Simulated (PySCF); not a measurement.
# Sn: 7 runs along one coordinate

System: Sn (I4₁/amd, 2 atoms in the cell).
Method: Kohn-Sham DFT of a periodic cell in Gaussian orbitals, LDA, DZVP-MOLOPT-SR/GTH-PBE, no spin polarisation (PySCF 2.14.0).

The 7 runs differ only in the geometry, by an even scaling of the cell at fixed fractional positions. The structure derives from a Materials Project entry.

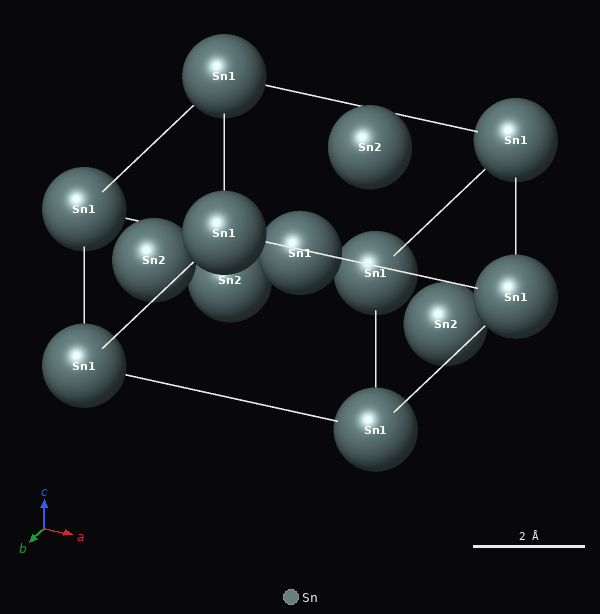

Figure 1. The structure of run 4 (spheres-only view of the cell 2 times as large as that of the calculation, set on its symmetry axes, seen at an oblique angle; atoms are numbered from 1 in the order of the input).

**The input of run 4**
```python
import json
import numpy as np
from pyscf.pbc import gto, scf, dft, df
from pyscf.pbc.tools import pyscf_ase
from ase.io import read

atoms = read('POSCAR')
cell = pyscf_ase.cell_from_ase(atoms)
cell.basis = 'DZVP-MOLOPT-SR-GTH-q4'
cell.pseudo = 'GTH-PBE-q4'
cell.ke_cutoff = 50  # hartree
cell.exp_to_discard = 0.02
cell.precision = 1e-08
cell.max_memory = 5880  # MB
cell.verbose = 4
cell.build()

res = {}
kpts = cell.make_kpts([6, 6, 6])
mf = dft.KRKS(cell, kpts, xc='LDA_X,LDA_C_PW')
mf = mf.multigrid_numint()
mf = mf.smearing(sigma=0.00183747, method='fermi')  # hartree
mf.conv_tol = 1e-07
mf.max_cycle = 60

atoms.calc = pyscf_ase.PySCF(method=mf)
print('ASE energy = %.8f eV' % atoms.get_potential_energy())
mf = atoms.calc.method_scan
res.update(converged=bool(mf.converged), e_tot=mf.e_tot, nelec=cell.nelectron, nao=cell.nao, mesh=list(map(int, cell.mesh)), a=cell.lattice_vectors().tolist(), coords=cell.atom_coords().tolist(),
           mo_energy=[np.real(x).tolist() for x in mf.mo_energy], mo_occ=[np.real(x).tolist() for x in mf.mo_occ])
res.update(e_free=mf.e_free, e_zero=mf.e_zero)
res.update(kpts=cell.get_scaled_kpts(kpts).tolist())
res['parts'] = {k: float(np.real(v)) for k, v in mf.scf_summary.items() if np.isscalar(v)}
json.dump(res, open('results.json', 'w'))
if not mf.converged:
    raise SystemExit('SCF not converged')

print('levels (eV)')
for i, kp in enumerate(res['kpts'][:40]):
    print('k %7.4f %7.4f %7.4f  ' % tuple(kp), ' '.join('%.3f' % (x * 27.211386) for x in res['mo_energy'][i][:9]))

# Mulliken populations
dm, s = np.asarray(mf.make_rdm1()), np.asarray(mf.get_ovlp())
sites = cell.aoslice_by_atom()[:, 2:]
tot = np.einsum('kij,kji->i', dm, s).real / len(kpts)
res['mulliken'] = [cell.atom_charge(i) - tot[a0:a1].sum() for i, (a0, a1) in enumerate(sites)]
print('Mulliken charges', np.round(res['mulliken'], 5))
res['done'] = True
json.dump(res, open('results.json', 'w'))
```

**File POSCAR of run 4**
```
Sn
1.0
   -2.9401404553      2.9401404553      1.5993019889
    2.9401404553     -2.9401404553      1.5993019889
    2.9401404553      2.9401404553     -1.5993019889
Sn
2
Direct
    0.0000000000      0.0000000000      0.0000000000
    0.7500000000      0.2500000000      0.5000000000
```

Command:
```bash
OMP_NUM_THREADS=4 python -u run.py > log
```

Run 6 differs from it as follows:
```diff
-   -2.9401404553      2.9401404553      1.5993019889
-    2.9401404553     -2.9401404553      1.5993019889
-    2.9401404553      2.9401404553     -1.5993019889
+   -2.9788309508      2.9788309508      1.6203478496
+    2.9788309508     -2.9788309508      1.6203478496
+    2.9788309508      2.9788309508     -1.6203478496
```

**Results, with one run withheld**

| run | volume per atom (Å³) | free energy per atom, from the lowest run given (meV) |
| --- | --- | --- |
| 1 | 25.991 | 49.00 |
| 2 | 26.544 | 29.91 |
| 3 | 27.097 | 15.87 |
| 4 | 27.650 | 6.31 |
| 5 | 28.203 | 0.76 |
| 6 | 28.756 | ? |
| 7 | 29.309 | 0.00 |

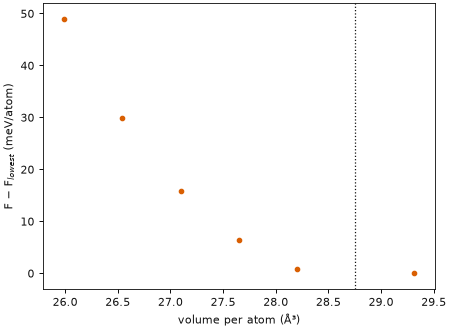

Figure 2. Free energy per atom of the runs given; the dotted line marks run 6.

Estimate the energy of run 6 from the others.

A cubic polynomial in V^(−2/3) (the Birch–Murnaghan form), fitted to the 6 runs given, misses them by under 0.01 meV per atom. With x = V^(−2/3) − 0.10995 Å⁻², it reads F = 9.626 + 6167.2 x + 8.8879e+05 x² + 3.6698e+06 x³ (meV per atom). At run 6 it gives −1.21 meV per atom, and the run itself gives −1.22. The fit has its minimum at 28.812 Å³ per atom, where V d²F/dV² gives 47.6 GPa. Cell shape and fractional positions are held, so this is the stiffness under even scaling; the relaxed bulk modulus wasn't computed.

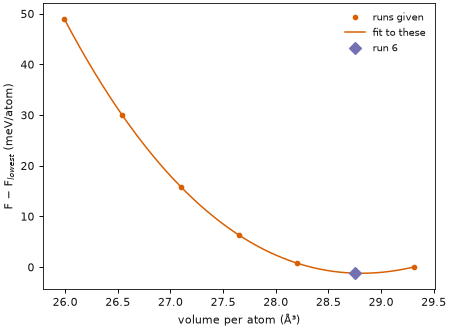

Figure 3. The fit and the withheld run.

**Output, shortened to warnings, some set-up lines, iterations and results (run 6)**
```
[...]
cycle= 1 E= -6.96792305718406  delta_E= -0.11  |g|= 0.297  |ddm|= 29.7
cycle= 2 E= -6.96829390756714  delta_E= -0.000371  |g|= 0.0336  |ddm|= 2.41
cycle= 3 E= -6.96831413648288  delta_E= -2.02e-05  |g|= 0.00356  |ddm|= 0.394
cycle= 4 E= -6.96831241236048  delta_E= 1.72e-06  |g|= 1.93e-05  |ddm|= 0.047
cycle= 5 E= -6.96831241759732  delta_E= -5.24e-09  |g|= 2.49e-05  |ddm|= 0.000212
    sigma = 0.00183747  Optimized mu = 0.221325308761  entropy = 0.235226100908
nelec by numeric integration = 8.000000000000009
    Total E(T) = -6.96831241769492  Free energy = -6.96874463859856  E0 = -6.96852852814674
Extra cycle  E= -6.96831241769492  delta_E= -9.76e-11  |g|= 4.09e-05  |ddm|= 0.000262
converged SCF energy = -6.96831241769492
ASE energy = -189.61743911 eV
levels (eV)
k  0.0000  0.0000  0.0000   -4.783 2.125 4.075 4.075 8.882 12.203 12.203 12.606 12.751
k  0.0000 -0.0000  0.1667   -4.554 0.783 4.349 4.971 10.140 10.387 11.099 12.605 12.883
k  0.0000 -0.0000  0.3333   -3.860 -1.102 5.160 6.091 8.257 9.139 12.368 12.544 13.400
k -0.0000  0.0000  0.5000   -2.696 -2.696 6.479 6.479 7.422 7.422 12.318 12.318 15.712
k  0.0000 -0.0000  0.6667   -3.860 -1.102 5.160 6.091 8.257 9.139 12.368 12.544 13.400
k -0.0000  0.0000  0.8333   -4.554 0.783 4.349 4.971 10.140 10.387 11.099 12.605 12.883
k  0.0000  0.1667 -0.0000   -4.278 1.777 4.112 5.408 9.045 9.703 9.898 11.091 11.889
k  0.0000  0.1667  0.1667   -3.812 0.207 4.209 6.791 7.951 9.168 9.813 11.473 12.178
k -0.0000  0.1667  0.3333   -2.881 -1.507 5.104 6.488 7.904 8.449 9.321 10.288 15.699
k  0.0000  0.1667  0.5000   -2.881 -1.507 5.104 6.488 7.904 8.449 9.321 10.288 15.699
k  0.0000  0.1667  0.6667   -3.812 0.207 4.209 6.791 7.951 9.168 9.813 11.473 12.178
k  0.0000  0.1667  0.8333   -4.278 1.777 4.112 5.408 9.045 9.703 9.898 11.091 11.889
k  0.0000  0.3333 -0.0000   -2.748 1.708 4.458 4.645 6.142 8.232 9.417 9.797 13.085
k  0.0000  0.3333  0.1667   -2.067 0.439 3.656 4.849 6.255 7.876 10.088 10.508 14.197
k  0.0000  0.3333  0.3333   -1.063 -0.863 3.383 5.467 6.200 6.715 11.212 11.383 14.377
k -0.0000  0.3333  0.5000   -2.067 0.439 3.656 4.849 6.255 7.876 10.088 10.508 14.197
k -0.0000  0.3333  0.6667   -2.748 1.708 4.458 4.645 6.142 8.232 9.417 9.797 13.085
k  0.0000  0.3333  0.8333   -2.977 2.150 4.883 5.535 6.278 6.305 9.800 9.928 12.231
k -0.0000  0.5000  0.0000   -0.876 0.656 3.538 4.307 4.870 8.137 8.797 10.436 13.669
k  0.0000  0.5000  0.1667   -0.950 1.032 2.652 4.295 5.880 7.493 9.046 10.837 13.251
k  0.0000  0.5000  0.3333   -0.950 1.032 2.652 4.295 5.880 7.493 9.046 10.837 13.251
k -0.0000  0.5000  0.5000   -0.876 0.656 3.538 4.307 4.870 8.137 8.797 10.436 13.669
k -0.0000  0.5000  0.6667   -0.950 1.032 2.652 4.295 5.880 7.493 9.046 10.837 13.251
k -0.0000  0.5000  0.8333   -0.950 1.032 2.652 4.295 5.880 7.493 9.046 10.837 13.251
k  0.0000  0.6667 -0.0000   -2.748 1.708 4.458 4.645 6.142 8.232 9.417 9.797 13.085
k  0.0000  0.6667  0.1667   -2.977 2.150 4.883 5.535 6.278 6.305 9.800 9.928 12.231
k  0.0000  0.6667  0.3333   -2.748 1.708 4.458 4.645 6.142 8.232 9.417 9.797 13.085
[...]
```

Run times: 7 timed runs behind this (inputs of 2 atoms) needed 2.2 to 3.9 min of wall time each (median 2.4 min), on 4 threads of Intel Xeon at 2.5 GHz (Skylake/Cascade Lake). The hosts were shared with other jobs.
